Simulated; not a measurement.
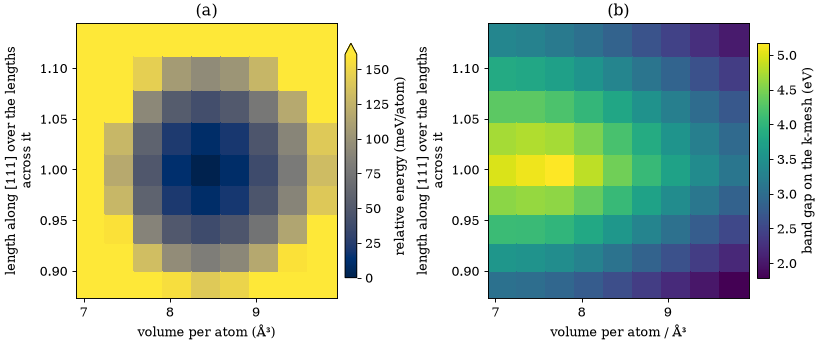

AlN (Fm-3m, No. 225; 2 atoms in the cell). The energy is mapped over volume and the cell's shape. First axis: volume per atom. Second axis: length along [111] over the lengths across it, relative to the cubic cell. Nothing is relaxed (symmetry fixes all fractional coordinates). Grid: 9 × 9 points. Points are written as (first, second). All energies are given in meV/atom relative to the lowest grid point. The calculation used DFT PBE, scalar-relativistic, plane waves, PAW. Settings: cutoff 520 eV, k-mesh 10×10×10, gaussian smearing 0.05 eV, no spin polarisation.

Panel (a) is the energy and panel (b) the computed band gap on the k-mesh on the same grid.

In the figure: one coloured cell a grid point, one colour for all values above the top of the scale.

How does the band gap on the k-mesh vary over the map, and what is it at the lowest grid point?

It runs from 1.79 eV at (9.774 Å³, 0.886) to 5.17 eV at (7.752 Å³, 1.000). At the lowest grid point, (8.426 Å³, 1.000), it is 4.44 eV.

| second ↓, first → | 7.078 | 7.415 | 7.752 | 8.089 | 8.426 | 8.763 | 9.100 | 9.437 | 9.774 |
| --- | --- | --- | --- | --- | --- | --- | --- | --- | --- |
| 1.128 | 3.34 | 3.28 | 3.17 | 3.03 | 2.85 | 2.66 | 2.45 | 2.25 | 2.04 |
| 1.095 | 3.85 | 3.81 | 3.70 | 3.54 | 3.33 | 3.11 | 2.87 | 2.63 | 2.40 |
| 1.062 | 4.32 | 4.31 | 4.22 | 4.03 | 3.79 | 3.52 | 3.24 | 2.97 | 2.71 |
| 1.031 | 4.72 | 4.77 | 4.72 | 4.50 | 4.18 | 3.86 | 3.54 | 3.24 | 2.95 |
| 1.000 | 4.97 | 5.08 | 5.17 | 4.83 | 4.44 | 4.07 | 3.73 | 3.41 | 3.12 |
| 0.970 | 4.58 | 4.64 | 4.59 | 4.37 | 4.06 | 3.74 | 3.42 | 3.12 | 2.84 |
| 0.942 | 4.09 | 4.09 | 4.00 | 3.82 | 3.58 | 3.31 | 3.04 | 2.77 | 2.52 |
| 0.913 | 3.57 | 3.53 | 3.43 | 3.27 | 3.08 | 2.85 | 2.62 | 2.39 | 2.16 |
| 0.886 | 3.06 | 3.00 | 2.90 | 2.76 | 2.59 | 2.40 | 2.19 | 1.99 | 1.79 |

PAW datasets: the set soft_1.

Timing: the run behind this (2 atoms in its input) took 3.8 min of wall time on one thread of Arm Neoverse N1. The command was `dft run input.yaml --threads 1 --pin off --max-ram 2048MiB --backend cpu --events-out ev --progress --plain --runs-dir out`. The host was shared with other jobs. The program was a development build.
